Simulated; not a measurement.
## Single-point calculation of Si4C4Cl

- system: Si4C4Cl (slab, 18 atoms in the cell)
- method: DFT PBE, scalar-relativistic, plane waves, PAW, PAW set soft_1, no spin polarisation

The structure derives from an entry of the Crystallography Open Database. Figures and captions count atoms from 1; the log counts them from 0 in places.

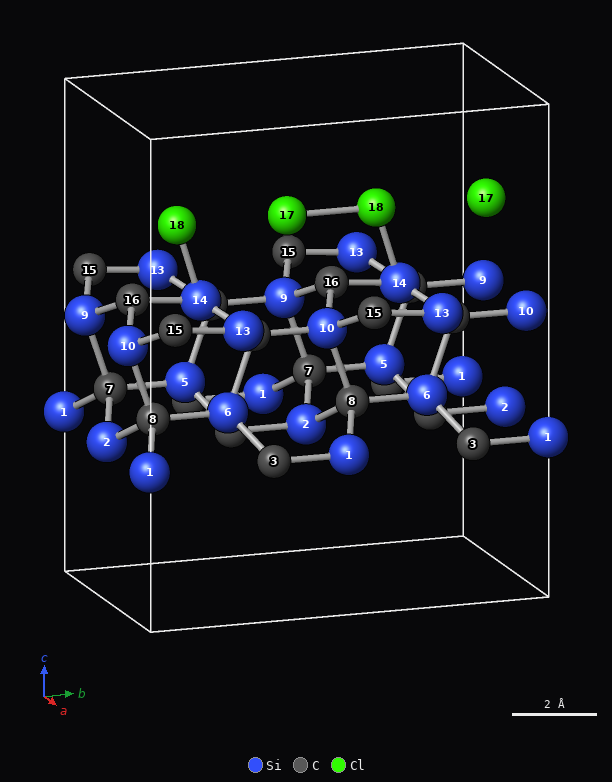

*The input geometry (ball-and-stick view of the 1 × 2 repeat of the cell, with the vacuum cut short, seen slightly off an axis; atoms are numbered from 1 in the order of the input). An atom can appear more than once, as a periodic image.*

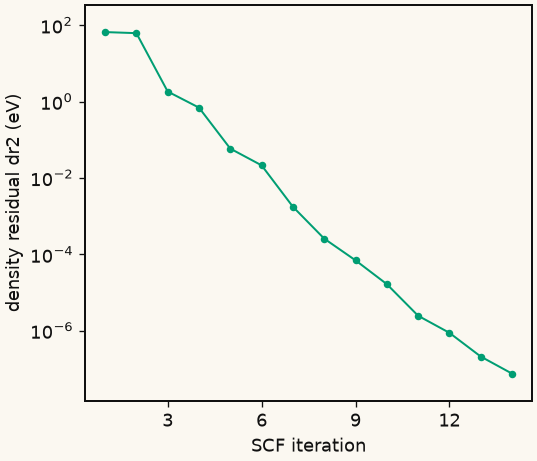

*Convergence of the self-consistent field: density residual dr2 against the SCF iteration.*

The residual falls at every step.

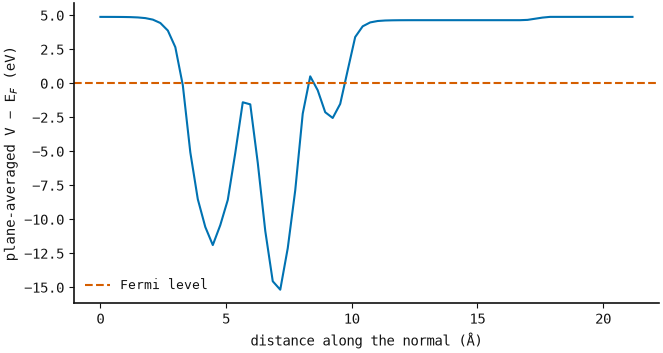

*Plane average of the electrostatic potential energy of an electron across the cell, from the Fermi level.*

The vacuum level lies 4.64 eV above the Fermi level on the upper side and 4.89 eV on the lower.

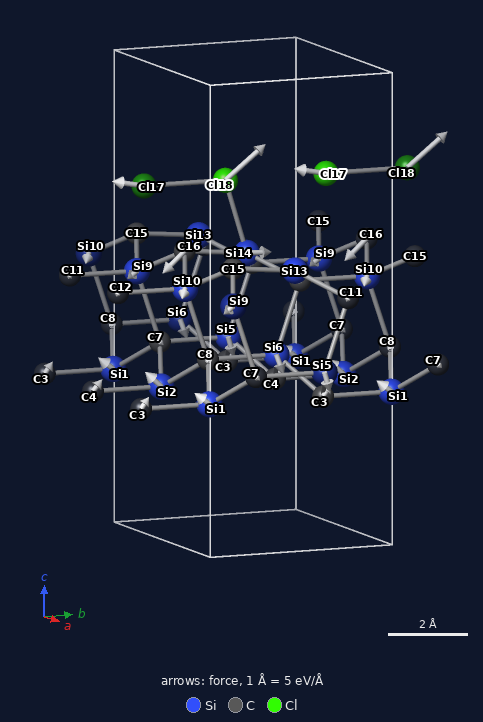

*Forces on the atoms as white arrows (ball-and-stick view of the cell of the calculation, with the vacuum cut short, seen slightly off an axis; neighbours outside the cell are drawn fainter; atoms are numbered from 1 in the order of the input); the smallest are left out.*

The largest act on Cl18 (7.10 eV/Å); Cl17 (4.58 eV/Å); C16 (4.17 eV/Å); Si14 (3.50 eV/Å), among others. The geometry is not a stationary point of this energy.

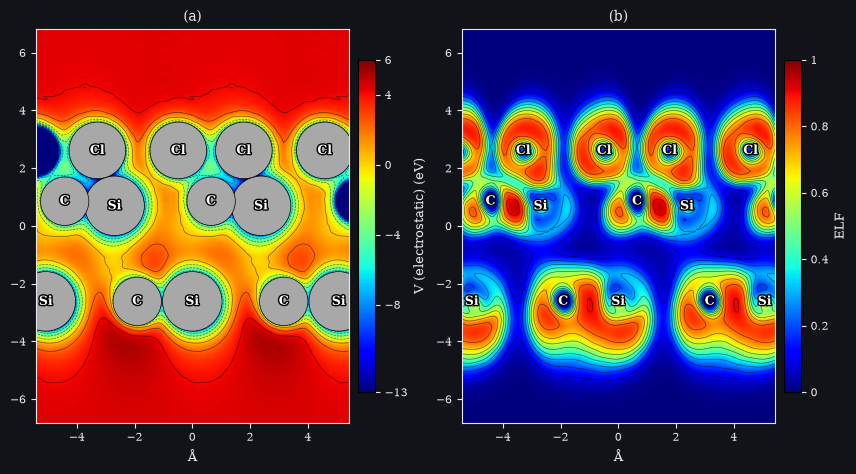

*(a) electrostatic potential (local pseudopotential plus Hartree) felt by an electron; (b) ELF on the (100) plane of the calculation cell, a cut from vacuum to vacuum. Grey discs, where drawn, cover atomic cores.*

Atoms in the plane: Si, C and Cl. Cl–Cl (2.27 Å): the ELF peaks at about 0.80 between the atoms. In a PAW calculation such maps are meaningful between the atoms, not at the nuclei.

The input and output of the run follow.

**Input file**
```yaml
crystal:
  lattice:
    - [6.1840294415, 0.0, 0.0]
    - [0.0, 5.0738209075, 0.0]
    - [0.0, 0.0, 21.4686852809]
  atoms:
    - { symbol: Si, position: [0.0, 0.9954360492, 0.1863178834] }
    - { symbol: Si, position: [0.5, 0.9954360492, 0.1863178834] }
    - { symbol: C, position: [0.0, 0.6195639508, 0.1863178834] }
    - { symbol: C, position: [0.5, 0.6195639508, 0.1863178834] }
    - { symbol: Si, position: [0.25, 0.4954360492, 0.2278941492] }
    - { symbol: Si, position: [0.75, 0.4954360492, 0.2278941492] }
    - { symbol: C, position: [0.25, 0.1195639508, 0.2278941492] }
    - { symbol: C, position: [0.75, 0.1195639508, 0.2278941492] }
    - { symbol: Si, position: [0.25, 0.9936728878, 0.3150105301] }
    - { symbol: Si, position: [0.75, 0.9936728878, 0.3150105301] }
    - { symbol: C, position: [0.25, 0.6250368238, 0.3153399377] }
    - { symbol: C, position: [0.75, 0.6250368238, 0.3153399377] }
    - { symbol: Si, position: [0.0, 0.4650509809, 0.3404703165] }
    - { symbol: Si, position: [0.5, 0.4650509809, 0.3404703165] }
    - { symbol: C, position: [0.0, 0.1238203066, 0.3478874082] }
    - { symbol: C, position: [0.5, 0.1238203066, 0.3478874082] }
    - { symbol: Cl, position: [0.5, -0.099876986, 0.4298672769] }
    - { symbol: Cl, position: [0.5, 0.3475175992, 0.4298672769] }
basis:
  ecutwfc: 420
kpoints:
  mp_grid: { grid: [5, 5, 1] }
hamiltonian:
  xc: pbe
  pseudopotentials: { kind: paw, paw: { folder: soft_1 } }
scf:
  occupations: { method: gaussian, width: 0.05 }
output:
  forces: true
  eigenvalues: true
  write_density: true
  write_potential: true
  elf: true
  volumetric_format: npy
efield:
  axis: 3
  dipole_correction: true
  ramp_width: 0.04
```

Run as:
```bash
dft run input.yaml --threads 1 --pin off --max-ram 3072MiB --backend cpu --events-out ev --progress --plain --runs-dir out
```

**Log**
```
Engine: dft, x86_64-unknown-linux-gnu
Pseudopotentials: kind: paw
Pseudopotential: Si, paw, valence charge 4, recommended cutoff 420 eV (normal), [file]
Pseudopotential: C, paw, valence charge 4, recommended cutoff 420 eV (normal), [file]
Pseudopotential: Cl, paw, valence charge 7, recommended cutoff 420 eV (normal), [file]
Functional definition: PBE
  parameter kappa = 0.804
  parameter beta = 0.06672455060314922
  exchange = pbe_x(kappa = kappa, mu = beta*pi^2/3)
  correlation = pbe_c(beta = beta)
Crystal: 18 atoms, lattice volume = 673.616 Å³
Basis set: ecut = 420 eV, 13239 PW (Γ), exchange–correlation on 90×72×288 points (8 copies of the dense FFT grid, shifted against one another)
Bands: 57, of which v1, the nominal top of the filled ones, is band 39 counted from 1 (38 counted from 0)
Symmetry: 2 space group operations
Space group: Pm (ITA 6), of the structure as read, at distance tolerance 8.8e-5 Å
k-points: 9 of 25 (time reversal used)
Non-local potential: Si, projectors of the file, l = 0: 2, l = 1: 2, l = 2: 1
Non-local potential: C, projectors of the file, l = 0: 2, l = 1: 2, l = 2: 1
Non-local potential: Cl, projectors of the file, l = 0: 2, l = 1: 2, l = 2: 1
PAW form: soft (Blöchl's): semilocal exchange-correlation on the pseudo side does not see the compensation charge
PAW one-centre angular grid: Si, 110 points (default); XC on 64 Gauss nodes
PAW one-centre angular grid: C, 110 points (default); XC on 64 Gauss nodes
PAW one-centre angular grid: Cl, 110 points (default); XC on 64 Gauss nodes
Initial density: superposition of atomic densities (neutral atoms: chi_scale 0, normalization atom)
Initial wavefunctions: pseudopotential atomic-orbital guess
Functional: x = pbe(κ = 0.804, μ = 0.2195149727645171), c = pbe(β = 0.06672455060314922)
SCF iter   1: F=—  HF=-9261.946540 eV  |F-HF|=—  |Δ(HF+E_count)|=         —  Δρ=7.88e-2  dr2=6.65e1  ethr=3.10e-3  p=0.000 e·Å  D=1.14e-7 V/Å  ΔV_dip=-0.00 eV  dr2_dipole=4.27e-1  V_vac-E_F(+/−)=6.66/6.66 eV  ⟨swp⟩=9.1  Hψ=3320  notcnv=0  defer=49
efield: sawtooth ramp at fractional position 0.7881 (placed from the atoms, in the widest stretch of the axis that holds none; the zero of the levels goes with the place), width 0.0400; the density the first Hamiltonian is built on has a dipole p = 0.000 e·Å; the dipole correction subtracts the counter field D = 1.14e-7 V/Å, which shifts the + side's vacuum level by -0.00 eV against the − side's; the planar-averaged density in the ramp window peaks in size at 2.2e-7 e/Å³
preconditioner: auto → LDOS  [metal: Δε(μ)=0.012 eV  Ē_g=11.701 eV  σ=0.050 eV  W_gap=0.13  n_scr=80 (ndim 8)  ℏωp=12.6 eV  f_vac=0.601  D(μ)=8.34/eV (n_scr^D=34)  β→1.0]
SCF iter   2: F=—  HF=-9256.104852 eV  |F-HF|=—  |Δ(HF+E_count)|=    5.84e0  Δρ=7.17e-2  dr2=6.23e1  ethr=3.10e-3  p=-0.026 e·Å  D=-7.09e-3 V/Å  ΔV_dip=0.15 eV  dr2_dipole=2.82e0  V_vac-E_F(+/−)=4.87/4.72 eV  ⟨swp⟩=6.6  Hψ=1843  notcnv=0  defer=109
SCF iter   3: F=—  HF=-9244.543206 eV  |F-HF|=—  |Δ(HF+E_count)|=    1.16e1  Δρ=1.27e-2  dr2=1.84e0  ethr=3.10e-3  p=-0.044 e·Å  D=-1.19e-2 V/Å  ΔV_dip=0.26 eV  dr2_dipole=1.83e-1  V_vac-E_F(+/−)=5.68/5.42 eV  ⟨swp⟩=5.3  Hψ=1363  notcnv=0  defer=107
SCF iter   4: F=—  HF=-9244.337759 eV  |F-HF|=—  |Δ(HF+E_count)|=   2.05e-1  Δρ=5.28e-3  dr2=6.96e-1  ethr=2.37e-3  p=-0.041 e·Å  D=-1.11e-2 V/Å  ΔV_dip=0.24 eV  dr2_dipole=1.63e-1  V_vac-E_F(+/−)=5.05/4.81 eV  ⟨swp⟩=3.6  Hψ=867  notcnv=0  defer=120
SCF iter   5: F=—  HF=-9244.258112 eV  |F-HF|=—  |Δ(HF+E_count)|=   7.96e-2  Δρ=2.17e-3  dr2=5.87e-2  ethr=8.93e-4  p=0.013 e·Å  D=3.43e-3 V/Å  ΔV_dip=-0.07 eV  dr2_dipole=1.16e-2  V_vac-E_F(+/−)=4.84/4.91 eV  ⟨swp⟩=3.0  Hψ=623  notcnv=0  defer=120
SCF iter   6: F=—  HF=-9244.257482 eV  |F-HF|=—  |Δ(HF+E_count)|=   6.30e-4  Δρ=1.24e-3  dr2=2.14e-2  ethr=7.52e-5  p=0.032 e·Å  D=8.61e-3 V/Å  ΔV_dip=-0.18 eV  dr2_dipole=2.41e-3  V_vac-E_F(+/−)=4.70/4.89 eV  ⟨swp⟩=2.9  Hψ=907  notcnv=0  defer=115
SCF iter   7: F=—  HF=-9244.254914 eV  |F-HF|=—  |Δ(HF+E_count)|=   2.57e-3  Δρ=4.67e-4  dr2=1.76e-3  ethr=2.75e-5  p=0.041 e·Å  D=1.10e-2 V/Å  ΔV_dip=-0.24 eV  dr2_dipole=3.58e-7  V_vac-E_F(+/−)=4.65/4.89 eV  ⟨swp⟩=2.2  Hψ=723  notcnv=0  defer=115
SCF iter   8: F=—  HF=-9244.254866 eV  |F-HF|=—  |Δ(HF+E_count)|=   4.83e-5  Δρ=1.82e-4  dr2=2.57e-4  ethr=2.25e-6  p=0.043 e·Å  D=1.14e-2 V/Å  ΔV_dip=-0.25 eV  dr2_dipole=1.33e-5  V_vac-E_F(+/−)=4.64/4.89 eV  ⟨swp⟩=2.1  Hψ=705  notcnv=0  defer=115
SCF iter   9: F=—  HF=-9244.254879 eV  |F-HF|=—  |Δ(HF+E_count)|=   1.30e-5  Δρ=8.00e-5  dr2=6.94e-5  ethr=3.29e-7  p=0.042 e·Å  D=1.14e-2 V/Å  ΔV_dip=-0.24 eV  dr2_dipole=5.91e-6  V_vac-E_F(+/−)=4.64/4.89 eV  ⟨swp⟩=2.6  Hψ=745  notcnv=0  defer=115
SCF iter  10: F=—  HF=-9244.254906 eV  |F-HF|=—  |Δ(HF+E_count)|=   2.76e-5  Δρ=3.62e-5  dr2=1.65e-5  ethr=8.89e-8  p=0.042 e·Å  D=1.13e-2 V/Å  ΔV_dip=-0.24 eV  dr2_dipole=1.30e-6  V_vac-E_F(+/−)=4.64/4.89 eV  ⟨swp⟩=2.2  Hψ=698  notcnv=0  defer=115
SCF iter  11: F=—  HF=-9244.254909 eV  |F-HF|=—  |Δ(HF+E_count)|=   2.31e-6  Δρ=1.39e-5  dr2=2.45e-6  ethr=2.12e-8  p=0.042 e·Å  D=1.13e-2 V/Å  ΔV_dip=-0.24 eV  dr2_dipole=3.94e-10  V_vac-E_F(+/−)=4.65/4.89 eV  ⟨swp⟩=2.0  Hψ=638  notcnv=0  defer=115
SCF iter  12: F=—  HF=-9244.254910 eV  |F-HF|=—  |Δ(HF+E_count)|=   1.04e-6  Δρ=7.19e-6  dr2=8.74e-7  ethr=3.14e-9  p=0.042 e·Å  D=1.12e-2 V/Å  ΔV_dip=-0.24 eV  dr2_dipole=2.63e-8  V_vac-E_F(+/−)=4.65/4.89 eV  ⟨swp⟩=2.0  Hψ=695  notcnv=0  defer=115
SCF iter  13: F=—  HF=-9244.254910 eV  |F-HF|=—  |Δ(HF+E_count)|=   3.66e-8  Δρ=3.70e-6  dr2=2.09e-7  ethr=1.12e-9  p=0.042 e·Å  D=1.12e-2 V/Å  ΔV_dip=-0.24 eV  dr2_dipole=8.79e-9  V_vac-E_F(+/−)=4.65/4.89 eV  ⟨swp⟩=2.6  Hψ=701  notcnv=0  defer=115
SCF iter  14: F=-9244.254910 eV  HF=-9244.254910 eV  |F-HF|=1.49e-9  |Δ(HF+E_count)|=   4.55e-8  Δρ=2.14e-6  dr2=7.46e-8  ethr=1.28e-10  p=0.042 e·Å  D=1.12e-2 V/Å  ΔV_dip=-0.24 eV  dr2_dipole=8.22e-9  V_vac-E_F(+/−)=4.65/4.89 eV  ⟨swp⟩=33.8  Hψ=6541  notcnv=0
SCF 1 converged in 14 iterations: F = -9244.254910 eV  dr2 = 7.46e-8
  greatest PAW one-centre occupation: 0.924 electrons in one spin orbital (limit 2), on the Cl atom at site 16 (counted from 0), in its partial waves of l = 0
WARN: The input density's exchange-correlation potential varies sharply where the density is thin. Do not read a vacuum level from v_tot or v_xc, or from such a field of the output density. On a cell that repeats whose density bears no net charge and no dipole along the vacuum's axis use v_es (v_loc + v_h of the components); under efield.dipole_correction with no amplitude use v_es + v_field, which holds any external_charges[].barrier, or the levels of the report's work_function block, which leave it out; under a non-zero efield.amplitude the vacuum is tilted and has no level; on a cell that repeats and bears such a dipole with no correction it is tilted too, and efield.dipole_correction with no amplitude gives each side of its ramp a level where efield: is served; in a cell that repeats whose density bears a net charge (total_charge, or a fill off its count) it is curved and has none; of a slab under crystal.periodic whose density bears no net charge use v_es, which has a level on each side, short of where the two are joined; of another it falls or rises all the way out and has none; of a slab beside external_charges read slab_vacuum_level instead, which it has where they leave it neutral. The grid or the basis barely resolves most such structure, and the values can differ between equally converged runs; as a rule a tighter scf.convergence.dr2_threshold does not remove it. Where the density itself ripples (under the LDA too) a higher basis.ecutwfc lessens it. The files hold the spikes' plane waves up to the density's cutoff. Files: v_tot and the like, and their columns of v_z.tsv (output.write_potential); v_xc and the like, and their columns of v_comp_z.tsv (output.write_potential_components); where files of the output density stand in their place, no point of their own thin density is over the threshold below, and this is of outcome.potential() and, of a run that writes arrays (npy), the arrays of these names. Measured: with its Gaussian average of σ = 0.25 Å subtracted twice, the exchange-correlation potential is over 0.1 eV at 8 of the grid points where the equally averaged density (valence and model cores) is under 1e-3 e/Å³, and 0.105 eV at the most among them, at an averaged density of 3.4e-7 e/Å³. See output.write_potential in the manual, Limitations
SCF converged after 14 iterations
Free energy (F): -9244.254910 eV
Harris-Foulkes:  -9244.254910 eV  (|F-HF|=1.49e-9)
Internal energy: -9244.249450 eV  (E = F + TS)
E sigma→0 (E₀):  -9244.252180 eV
Entropy (-TS):   -0.005459 eV (-0.303 meV/atom)
Fermi energy:    -0.351284 eV
Dipole field:    D = 0.011303 V/Å  (p = 0.042078 e·Å, saw-weighted, corrected)
Work function:   Φ+ = 4.6447 eV   Φ− = 4.8873 eV
Levels:          The Fermi level and band energies are counted from a zero that moves with the ramp; work functions are not
--- Per-component energies (eV) ---
  E_band       = -567.201802
  E_kinetic    = 1356.389226
  E_local      = -32132.255445  (includes V_loc(G=0)·N_el)
  E_nonlocal   = 428.796437
  E_hartree    = 15474.625783
  E_xc         = -1052.131301
  E_vxc        = -1091.202070  (∫ρ·V_xc dr)
  E_paw        = -6209.151867  (= ΣΔE_a)
  E_vpaw       = -78.396672  (= ΣTr[D̂ρ^β])
  E_aug_tail   = 0.000641  (compensation charges beyond the density's cutoff)
  E_efield     = 0.000238  (sawtooth field / dipole correction)
  E_vefield    = 0.203350  (∫n·V_field dr)
  E_ewald      = 12889.476838
  E_smearing   = -0.005459  (= −TS)
  E_closure    = 0.000000  (closes the sum)
  Σ components = -9244.254910   (vs F -9244.254910, Δ=0.00e0)
--- Forces (eV/Å), atoms counted from 1 ---
  atom   1  Si     0.00000000    -2.11864357     1.60690180
  atom   2  Si     0.00000000    -2.29334824     2.07538031
  atom   3  C      0.00000000     1.11284625     1.50337691
  atom   4  C      0.00000000     1.31688979     1.49752568
  atom   5  Si    -0.29554292     0.88747326    -2.62612256
  atom   6  Si     0.29554292     0.88747326    -2.62612256
  atom   7  C      0.34793766     0.35425382    -0.39037937
  atom   8  C     -0.34793766     0.35425382    -0.39037937
  atom   9  Si    -1.06592975    -0.89384744    -1.15548309
  atom  10  Si     1.06592975    -0.89384744    -1.15548309
  atom  11  C     -0.00877098    -0.22945288    -0.44881341
  atom  12  C      0.00877098    -0.22945288    -0.44881341
  atom  13  Si     0.00000000     0.20677219    -0.03707756
  atom  14  Si     0.00000000     3.50036636    -0.10275020
  atom  15  C      0.00000000     0.04763268     0.23155641
  atom  16  C      0.00000000    -3.13227066    -2.74922308
  atom  17  Cl     0.00000000    -4.49977569     0.87542207
  atom  18  Cl     0.00000000     5.62263208     4.34018425
  max |Σ_I F_I| component: 3.00e-4 eV/Å
--- Band table (eV; the first three rows and the last of 9) ---
  k-point 0: bands = ["-19.4270", "-16.1486", "-15.8230", "-14.1643", "-13.8053", "-13.3720", "-12.7087", "-11.8863", "-11.3480", "-11.1319", "-9.7627", "-9.2602", "-8.9164", "-8.7405", "-7.9179", "-7.4282", "-7.1751", "-7.1327", "-6.9165", "-6.6012", "-6.1961", "-5.8705", "-4.9517", "-4.8868", "-4.8196", "-4.5183", "-4.3782", "-4.1062", "-3.3826", "-3.0363", "-3.0188", "-2.9365", "-2.7207", "-2.2497", "-1.9952", "-1.6426", "-1.0227", "-1.0145", "-0.3685", "0.1002", "0.2508", "0.9051", "1.5531", "2.2451", "2.6827", "3.1906", "3.1948", "3.5198", "3.7284", "4.0477", "4.2014", "4.4320", "4.8107", "4.9878", "5.3401", "5.5685", "5.6016"]
  k-point 1: bands = ["-19.3387", "-16.1682", "-15.9302", "-14.0267", "-13.6540", "-13.6260", "-12.8727", "-12.0153", "-11.6154", "-11.2545", "-9.3794", "-9.3488", "-9.0498", "-8.4439", "-8.0813", "-7.6670", "-7.3614", "-6.9220", "-6.4879", "-6.4413", "-5.7361", "-5.5033", "-5.3164", "-4.7557", "-4.3414", "-4.2949", "-3.8982", "-3.7866", "-3.6805", "-3.0629", "-3.0423", "-2.9189", "-2.8534", "-2.5355", "-2.2217", "-1.5039", "-1.2206", "-1.2190", "-0.7725", "-0.2462", "0.0624", "0.8092", "1.3528", "2.3334", "2.7556", "3.0894", "3.1914", "3.6776", "3.9092", "4.0166", "4.4229", "4.4938", "4.5198", "5.0046", "5.1774", "5.4156", "5.8045"]
  k-point 2: bands = ["-19.1702", "-16.6139", "-15.4452", "-14.5331", "-13.5807", "-13.2637", "-12.7655", "-12.4352", "-12.4055", "-11.1242", "-9.6374", "-9.5273", "-8.7710", "-8.3602", "-8.1422", "-7.5255", "-7.2107", "-6.3112", "-6.1217", "-5.9176", "-5.6314", "-4.8392", "-4.6134", "-4.4532", "-4.2220", "-4.2063", "-3.9507", "-3.7075", "-3.5781", "-3.4790", "-3.2100", "-3.0359", "-2.9179", "-2.6609", "-2.3416", "-1.9996", "-1.5884", "-1.5098", "-0.9763", "-0.4948", "0.0262", "0.7751", "1.0161", "2.6409", "2.7343", "2.8731", "3.2409", "3.6527", "3.8285", "4.0143", "4.2805", "4.4207", "4.4858", "5.0304", "5.0573", "5.2981", "5.3011"]
  k-point 8: bands = ["-19.1634", "-16.5922", "-15.0192", "-14.5010", "-14.0956", "-13.6212", "-13.1597", "-12.6428", "-12.0389", "-11.5989", "-9.0802", "-8.4777", "-8.2473", "-7.5038", "-7.3826", "-7.1030", "-6.8747", "-6.5069", "-6.3762", "-6.2530", "-5.8739", "-5.6475", "-5.1200", "-4.9190", "-4.7673", "-4.4998", "-4.3045", "-4.2503", "-3.8038", "-3.5895", "-3.4743", "-3.4099", "-3.1039", "-2.7879", "-2.6242", "-1.8885", "-1.8500", "-1.1699", "-0.9980", "-0.0534", "0.0349", "0.5600", "1.0858", "3.0884", "3.4915", "3.7224", "4.0361", "4.1780", "4.3913", "4.5560", "4.8643", "5.1475", "5.1838", "5.2436", "5.3024", "5.5375", "5.6645"]
```

**Results in brief**

| quantity | value |
| --- | --- |
| outcome | converged |
| electrons treated | 78 |
| free energy | −9244.2549 eV |
| work function, top face | 4.64 eV |
| work function, bottom face | 4.89 eV |
| Fermi energy | −0.351 eV |
| gap on the k-point mesh | none (metallic) |
| work function (upper face) | 4.64 eV |
| largest force (length of the vector) | 7.103 eV/Å |
| hardware | 1 thread of Intel Xeon (Sapphire Rapids), 16 GiB of memory available, shared host |
| wall time | 33 s |
| peak memory | 0.82 GiB |

**Notes**

Warnings of the run: the exchange-correlation potential is rough where the density is thin.
